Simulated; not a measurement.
## Geometry relaxation, with input and output: WO3 (part 1 of 2)

- system: WO3 (P4/nmm, 8 atoms in the cell)
- method: DFT PBEsol, scalar-relativistic, plane waves, PAW, no spin polarisation

The structure derives from an entry of the Crystallography Open Database.

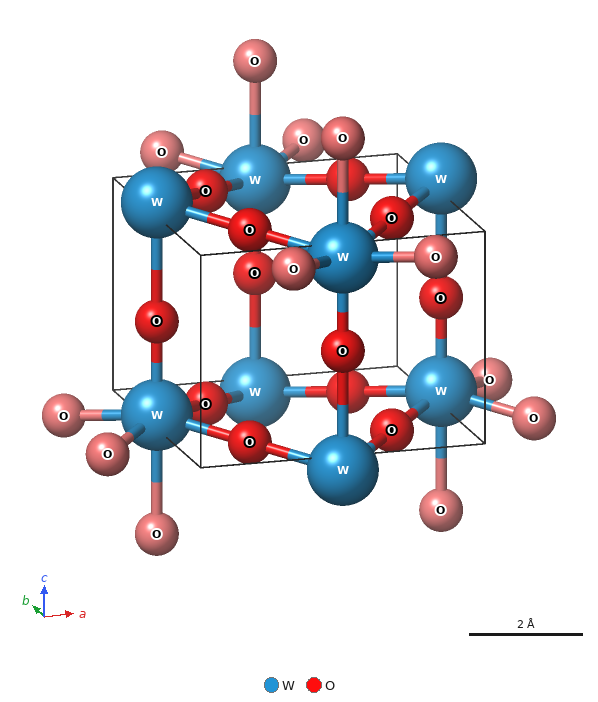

Fig. 1: The structure as given in the input (ball-and-stick view of the cell of the calculation, seen slightly off an axis; neighbours outside the cell are drawn fainter). Near neighbours in the crystal (not all of them lie inside the picture): W has 6 O at 1.73 to 2.21 Å; O has 2 W at 1.73 to 2.21 Å.

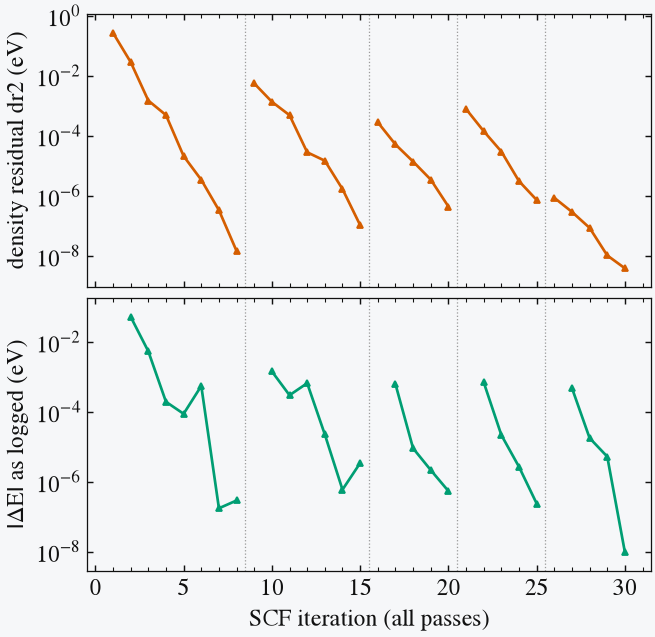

Fig. 2: Convergence of the self-consistent field: density residual dr2 and size of the energy change against the SCF iteration. The dotted lines part the SCF passes of the relaxation: geometry steps, rejected trials and re-solves on a re-selected basis. The 5 passes take 5 to 8 iterations each, 30 in all.

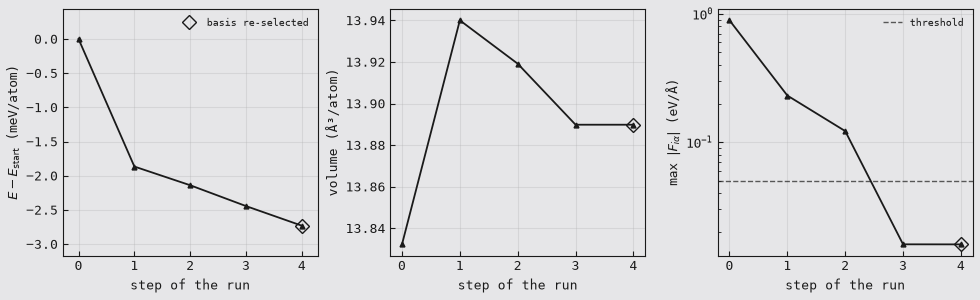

Fig. 3: Progress of the relaxation, step by step (the first geometry is step 0 here and step 1 in the log).

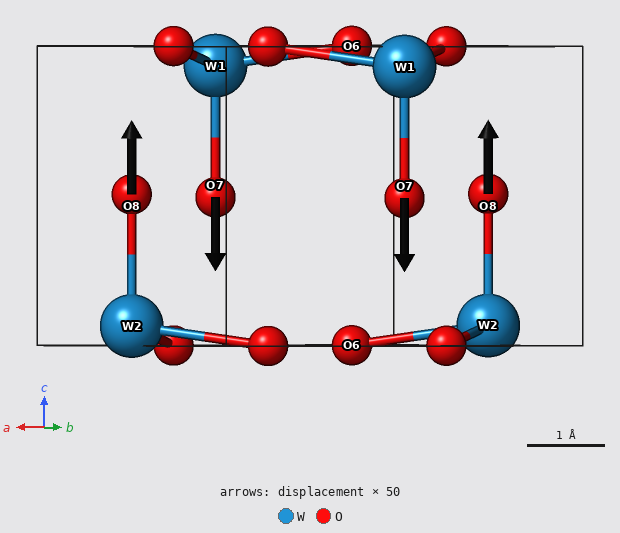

Fig. 4: The starting structure with the displacements as black arrows, magnified 50 times (ball-and-stick view of the cell of the calculation, seen at an oblique angle). The energy falls by 2.4 meV per atom in 3 geometry steps. The largest force component goes from 0.89 to 0.016 eV/Å. The pressure goes from 2.54 to 0.06 GPa. The largest moves relative to the cell, 0.020 Å, are those of O7 and O8. By element the largest moves are O 0.020 Å, W 0.001 Å. The drawn cell changes as follows: a = b 5.303 → 5.310 Å (+0.1 %), c 3.935 → 3.941 Å (+0.2 %); the volume changes by +0.4 %. Among the contacts that change: W1–O7 1.730 → 1.753 Å. The space group stays P4/nmm (No. 129). A last SCF at the same geometry on a re-selected plane-wave basis shifts the energy by −0.3 meV per atom. (Atoms are counted from 1 in the order of the input.)

These pictures come from the run below.

### The input
```yaml
crystal:
  lattice:
    - [5.3031, 0.0, 0.0]
    - [0.0, 5.3031, 0.0]
    - [0.0, 0.0, 3.9348]
  atoms:
    - { symbol: W, position: [0.5, 0.0, 0.9336] }
    - { symbol: W, position: [0.0, 0.5, 0.0664] }
    - { symbol: O, position: [0.25, 0.75, 0.0] }
    - { symbol: O, position: [0.75, 0.75, 0.0] }
    - { symbol: O, position: [0.75, 0.25, 0.0] }
    - { symbol: O, position: [0.25, 0.25, 0.0] }
    - { symbol: O, position: [0.5, 0.0, 0.494] }
    - { symbol: O, position: [0.0, 0.5, 0.506] }
basis:
  ecutwfc: 420
kpoints:
  mp_grid: { grid: [4, 4, 6] }
hamiltonian:
  xc: pbesol
scf:
  occupations: { method: gaussian, width: 0.1 }
output:
  forces: true
  stress: true
  eigenvalues: true
relax:
  adjacent_minimum: "off"
  f_tol: 0.05
  max_steps: 80
  cell: { stress_tol: 0.5 }
```

Launch command:
```bash
dft run input.yaml --threads 4 --pin off --max-ram 9216MiB --backend cpu --events-out ev --progress --plain --runs-dir out
```

### Log
```
Engine: dft, x86_64-unknown-linux-gnu
Pseudopotentials: kind: paw
Pseudopotential: W, paw, valence charge 14, recommended cutoff 420 eV (normal), W.paw
Pseudopotential: O, paw, valence charge 6, recommended cutoff 420 eV (normal), O.paw
Functional definition: PBEsol
  exchange = pbesol_x
  correlation = pbesol_c
Crystal: 8 atoms, lattice volume = 110.658 Å³
Basis set: ecut = 420 eV, 2141 PW (Γ), exchange–correlation on 72×72×54 points (8 copies of the dense FFT grid, shifted against one another)
Bands: 40, of which v1, the nominal top of the filled ones, is band 32 counted from 1 (31 counted from 0)
Symmetry: 16 space group operations
Space group: P4/nmm (ITA 129), of the structure as read, at distance tolerance 4.8e-5 Å
k-points: 24 of 96
Non-local potential: W, projectors of the file, l = 0: 3, l = 1: 2, l = 2: 2, l = 3: 1
Non-local potential: O, projectors of the file, l = 0: 2, l = 1: 2, l = 2: 1
PAW form: soft (Blöchl's): semilocal exchange-correlation on the pseudo side does not see the compensation charge
PAW frozen core: W, regenerated for the run's functional, and the local potential with it (the file was generated under x = pbe(κ = 0.804, μ = 0.2195149727645171), c = pbe(β = 0.06672455060314922))
PAW frozen core: O, regenerated for the run's functional, and the local potential with it (the file was generated under x = pbe(κ = 0.804, μ = 0.2195149727645171), c = pbe(β = 0.06672455060314922))
PAW one-centre angular grid: W, 590 points (default); XC on 64 Gauss nodes
PAW one-centre angular grid: O, 110 points (default); XC on 64 Gauss nodes
Initial density: superposition of atomic densities (neutral atoms: chi_scale 0, normalization atom), corrected by the library's trained network
Initial wavefunctions: pseudopotential atomic-orbital guess
Functional: x = pbesol(κ = 0.804, μ = 0.12345679012345678), c = pbesol(β = 0.046)
SCF iter   1: F=—  HF=-23880.461749 eV  |F-HF|=—  |Δ(HF+E_count)|=         —  Δρ=1.67e-2  dr2=2.70e-1  ethr=1.77e-3  ⟨swp⟩=5.8  Hψ=3848  notcnv=0  defer=2
preconditioner: auto → Resta (q_TF=auto, 2.490 Å⁻¹)  ε∞=5.6  [insulator: Δε(μ)=0.317 eV  Ē_g=11.419 eV  σ=0.100 eV  W_gap=0.97  n_scr=30 (ndim 8)  ℏωp=24.5 eV  f_vac=0.199  D(μ)=0.10/eV (n_scr^D=0)  ε∞_Penn≈5.6]
SCF iter   2: F=—  HF=-23880.408908 eV  |F-HF|=—  |Δ(HF+E_count)|=   5.28e-2  Δρ=5.34e-3  dr2=2.87e-2  ethr=4.21e-4  ⟨swp⟩=2.0  Hψ=1721  notcnv=0  defer=46
SCF iter   3: F=—  HF=-23880.403488 eV  |F-HF|=—  |Δ(HF+E_count)|=   5.42e-3  Δρ=1.52e-3  dr2=1.50e-3  ethr=4.48e-5  ⟨swp⟩=2.2  Hψ=1322  notcnv=0  defer=46
SCF iter   4: F=—  HF=-23880.403682 eV  |F-HF|=—  |Δ(HF+E_count)|=   1.94e-4  Δρ=6.99e-4  dr2=4.93e-4  ethr=2.34e-6  ⟨swp⟩=2.0  Hψ=1647  notcnv=0  defer=46
SCF iter   5: F=—  HF=-23880.403594 eV  |F-HF|=—  |Δ(HF+E_count)|=   8.80e-5  Δρ=1.62e-4  dr2=2.13e-5  ethr=7.71e-7  ⟨swp⟩=2.0  Hψ=1364  notcnv=0  defer=46
SCF iter   6: F=—  HF=-23880.403040 eV  |F-HF|=—  |Δ(HF+E_count)|=   5.53e-4  Δρ=4.88e-5  dr2=3.44e-6  ethr=3.32e-8  ⟨swp⟩=2.5  Hψ=1811  notcnv=0  defer=46
SCF iter   7: F=—  HF=-23880.403040 eV  |F-HF|=—  |Δ(HF+E_count)|=   1.73e-7  Δρ=1.49e-5  dr2=3.37e-7  ethr=5.37e-9  ⟨swp⟩=2.3  Hψ=1121  notcnv=0  defer=46
SCF iter   8: F=-23880.403040 eV  HF=-23880.403040 eV  |F-HF|=2.22e-8  |Δ(HF+E_count)|=   2.90e-7  Δρ=2.70e-6  dr2=1.47e-8  ethr=1.56e-10  ⟨swp⟩=10.5  Hψ=3941  notcnv=0
SCF 1 converged in 8 iterations: F = -23880.403040 eV  dr2 = 1.47e-8
  greatest PAW one-centre occupation: 1.000 electrons in one spin orbital (limit 2), on the W atom at site 1 (counted from 0), in its partial waves of l = 0
relax step   1: F+E_penalty+E_count = -23880.40304038 eV  Δ(F+E_penalty+E_count) = +0.000e0 eV  max|allowed force component| = 8.895e-1 eV/Å  Δτ_max = 0.0000 Å  P = +2.543 GPa  Ω = 110.658 Å³  (8 SCF iters, dr2 threshold 1.00e-7 eV, accepted)
Crystal: 8 atoms, lattice volume = 111.520 Å³
Initial density: handed on by an earlier stage of this run
Initial wavefunctions: those handed on with the density
iter 1 solved again at ethr=9.56e-6 eV; its pass at ethr=3.10e-3 eV (dr2=6.12e-3 eV) is discarded
SCF iter   1: F=—  HF=-23880.420341 eV  |F-HF|=—  |Δ(HF+E_count)|=         —  Δρ=2.52e-3  dr2=5.59e-3  ethr=9.56e-6  ⟨swp⟩=2.1  Hψ=4389  notcnv=0
preconditioner: auto → Resta (q_TF=auto, 2.487 Å⁻¹)  ε∞=5.5  [insulator: Δε(μ)=0.547 eV  Ē_g=11.434 eV  σ=0.100 eV  W_gap=1.00  n_scr=30 (ndim 8)  ℏωp=24.4 eV  f_vac=0.201  D(μ)=0.00/eV (n_scr^D=0)  ε∞_Penn≈5.5]
SCF iter   2: F=—  HF=-23880.418901 eV  |F-HF|=—  |Δ(HF+E_count)|=   1.44e-3  Δρ=1.20e-3  dr2=1.37e-3  ethr=8.74e-6  ⟨swp⟩=2.2  Hψ=1404  notcnv=0
SCF iter   3: F=—  HF=-23880.418601 eV  |F-HF|=—  |Δ(HF+E_count)|=   3.00e-4  Δρ=6.50e-4  dr2=4.89e-4  ethr=2.14e-6  ⟨swp⟩=2.0  Hψ=1447  notcnv=0
SCF iter   4: F=—  HF=-23880.417939 eV  |F-HF|=—  |Δ(HF+E_count)|=   6.63e-4  Δρ=1.56e-4  dr2=2.85e-5  ethr=7.64e-7  ⟨swp⟩=2.0  Hψ=1389  notcnv=0
SCF iter   5: F=—  HF=-23880.417961 eV  |F-HF|=—  |Δ(HF+E_count)|=   2.25e-5  Δρ=1.12e-4  dr2=1.49e-5  ethr=4.45e-8  ⟨swp⟩=2.0  Hψ=1497  notcnv=0
SCF iter   6: F=—  HF=-23880.417962 eV  |F-HF|=—  |Δ(HF+E_count)|=   5.92e-7  Δρ=3.64e-5  dr2=1.70e-6  ethr=2.33e-8  ⟨swp⟩=2.0  Hψ=1362  notcnv=0
SCF iter   7: F=-23880.417965 eV  HF=-23880.417965 eV  |F-HF|=3.68e-7  |Δ(HF+E_count)|=   3.42e-6  Δρ=8.51e-6  dr2=1.07e-7  ethr=1.25e-9  ⟨swp⟩=6.2  Hψ=3833  notcnv=0
SCF 2 converged in 7 iterations: F = -23880.417965 eV  dr2 = 1.07e-7
relax step   2: F+E_penalty+E_count = -23880.41796537 eV  Δ(F+E_penalty+E_count) = -1.492e-2 eV  max|allowed force component| = 2.308e-1 eV/Å  Δτ_max = 0.0138 Å  P = -0.180 GPa  Ω = 111.520 Å³  energy of the carried Pulay correction = -3.723e-3 eV  (7 SCF iters, dr2 threshold 8.00e-7 eV, accepted)
Crystal: 8 atoms, lattice volume = 111.353 Å³
iter 1 solved again at ethr=4.36e-7 eV; its pass at ethr=3.10e-3 eV (dr2=2.79e-4 eV) is discarded
SCF iter   1: F=—  HF=-23880.420791 eV  |F-HF|=—  |Δ(HF+E_count)|=         —  Δρ=5.46e-4  dr2=2.84e-4  ethr=4.36e-7  ⟨swp⟩=2.5  Hψ=4053  notcnv=0
preconditioner: auto → Resta (q_TF=auto, 2.488 Å⁻¹)  ε∞=5.5  [insulator: Δε(μ)=0.560 eV  Ē_g=11.436 eV  σ=0.100 eV  W_gap=1.00  n_scr=30 (ndim 8)  ℏωp=24.4 eV  f_vac=0.200  D(μ)=0.00/eV (n_scr^D=0)  ε∞_Penn≈5.5]
SCF iter   2: F=—  HF=-23880.420165 eV  |F-HF|=—  |Δ(HF+E_count)|=   6.27e-4  Δρ=2.83e-4  dr2=5.20e-5  ethr=4.36e-7  ⟨swp⟩=2.0  Hψ=1406  notcnv=0
SCF iter   3: F=—  HF=-23880.420156 eV  |F-HF|=—  |Δ(HF+E_count)|=   9.04e-6  Δρ=1.30e-4  dr2=1.40e-5  ethr=8.12e-8  ⟨swp⟩=2.0  Hψ=1380  notcnv=0
SCF iter   4: F=—  HF=-23880.420153 eV  |F-HF|=—  |Δ(HF+E_count)|=   2.15e-6  Δρ=6.63e-5  dr2=3.51e-6  ethr=2.19e-8  ⟨swp⟩=1.0  Hψ=960  notcnv=0
SCF iter   5: F=-23880.420153 eV  HF=-23880.420153 eV  |F-HF|=9.28e-8  |Δ(HF+E_count)|=   5.40e-7  Δρ=1.56e-5  dr2=4.46e-7  ethr=1.25e-9  ⟨swp⟩=3.3  Hψ=3924  notcnv=0
SCF 3 converged in 5 iterations: F = -23880.420153 eV  dr2 = 4.46e-7
relax step   3: F+E_penalty+E_count = -23880.42015279 eV  Δ(F+E_penalty+E_count) = -2.187e-3 eV  max|allowed force component| = 1.220e-1 eV/Å  Δτ_max = 0.0026 Å  P = -0.068 GPa  Ω = 111.353 Å³  energy of the carried Pulay correction = -3.004e-3 eV  (5 SCF iters, dr2 threshold 8.00e-7 eV, accepted)
Crystal: 8 atoms, lattice volume = 111.118 Å³
iter 1 solved again at ethr=1.22e-6 eV; its pass at ethr=3.10e-3 eV (dr2=7.82e-4 eV) is discarded
```
